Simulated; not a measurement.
Input

```
crystal:
  lattice:
    - [2.9929846055, 0.0, 0.0]
    - [-1.4964923028, 2.5920007015, 0.0]
    - [0.0, 0.0, 23.4649316641]
  atoms:
    - { symbol: Ti, position: [0.0, 0.0, 0.1541867826], spin: 1.0 }
    - { symbol: Ti, position: [0.0, 0.0, 0.6541867826], spin: 1.0 }
    - { symbol: Ti, position: [0.0, 0.0, 0.3458132174], spin: 1.0 }
    - { symbol: Ti, position: [0.0, 0.0, 0.8458132174], spin: 1.0 }
    - { symbol: Ti, position: [0.3333333333, 0.6666666667, 0.0538296581], spin: 1.0 }
    - { symbol: Ti, position: [0.6666666667, 0.3333333333, 0.5538296581], spin: 1.0 }
    - { symbol: Ti, position: [0.3333333333, 0.6666666667, 0.4461703419], spin: 1.0 }
    - { symbol: Ti, position: [0.6666666667, 0.3333333333, 0.9461703419], spin: 1.0 }
    - { symbol: Al, position: [0.3333333333, 0.6666666667, 0.25] }
    - { symbol: Al, position: [0.6666666667, 0.3333333333, 0.75] }
    - { symbol: "N", position: [0.0, 0.0, 0.0] }
    - { symbol: "N", position: [0.0, 0.0, 0.5] }
    - { symbol: "N", position: [0.6666666667, 0.3333333333, 0.1055294494] }
    - { symbol: "N", position: [0.3333333333, 0.6666666667, 0.6055294494] }
    - { symbol: "N", position: [0.6666666667, 0.3333333333, 0.3944705506] }
    - { symbol: "N", position: [0.3333333333, 0.6666666667, 0.8944705506] }
basis:
  ecutwfc: 500
kpoints:
  mp_grid: { grid: [12, 12, 2] }
  band_path:
    path:
      - [[0.0, 0.0, 0.0], [0.5, 0.0, 0.0], [0.33333333, 0.33333333, 0.0], [0.0, 0.0, 0.0], [0.0, 0.0, 0.5], [0.5, 0.0, 0.5], [0.33333333, 0.33333333, 0.5], [0.0, 0.0, 0.5]]
      - [[0.5, 0.0, 0.5], [0.5, 0.0, 0.0]]
      - [[0.33333333, 0.33333333, 0.5], [0.33333333, 0.33333333, 0.0]]
    npoints: 10
hamiltonian:
  xc: r2scan
scf:
  occupations: { method: gaussian, width: 0.1 }
  n_extra_bands: 40
output:
  forces: true
  stress: true
  eigenvalues: true
  populations: true
  dos: { projected: true, de: 0.02, nscf_kmesh: { grid: [18, 18, 3] } }
  bader: false
  write_density: true
  write_potential: true
  elf: true
  volumetric_format: npy
magnetization:
  spin_polarized: true
```

Run with:

```sh
dft run input.yaml --threads 4 --pin off --max-ram 10240MiB --backend cpu --events-out ev --progress --plain --runs-dir out
```

Below, planes, directions and counts refer to the conventional cell (a = 2.99 Å, b = 2.99 Å, c = 23.46 Å, α = 90.00°, β = 90.00°, γ = 120.00°).

Space group P6₃/mmc; computed pressure about −2 GPa in this cell; the program warned that a starting moment wasn't kept; spin-polarised, but the moments vanished.

All numbers below come from an electronic-structure code, DFT r2SCAN, scalar-relativistic, plane waves, PAW.

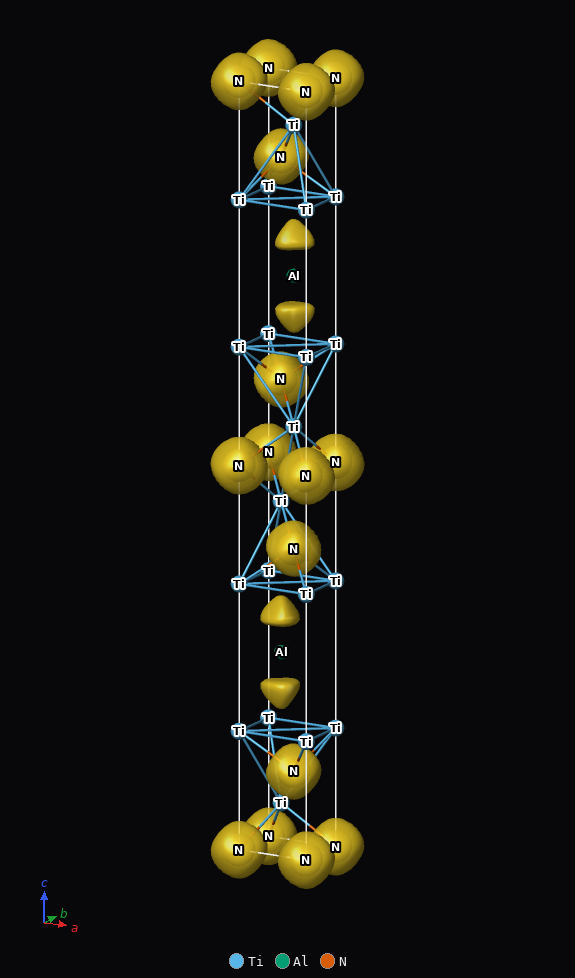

Ti4AlN3. Isosurface of the ELF at 0.75 (yellow), seen slightly off an axis. Only the valence region is drawn (cores and ρ < 0.01 e/Å³ removed). Sticks mark near contacts.

In a PAW calculation such maps are meaningful between the atoms, not at the nuclei.

Q: Identify the bonds, lone pairs and shells in this picture.

A: At this value the surface marks out six regions wrapped around N (the valence shell of each) and four pockets between the atoms, centred on no nucleus (multi-centre or interstitial), counted in one cell of 16 atoms. Regions shared between cells count once. Along the contacts the grid gives the following. Ti–N (2.07 Å): the ELF peaks at about 0.80 in the valence shell of N, 0.6 Å from its nucleus, and is about 0.20 at the midpoint; no localised pair shows between them. Ti–Al (2.84 Å): the ELF is about 0.45 at the midpoint.

Time and hardware: the r2SCAN single point behind this (16 atoms in its input) took 3.4 min of wall time on 4 threads of Intel Xeon at 2.7 GHz, with a peak memory of 2.6 GiB. The host was shared, and the program was a development build.
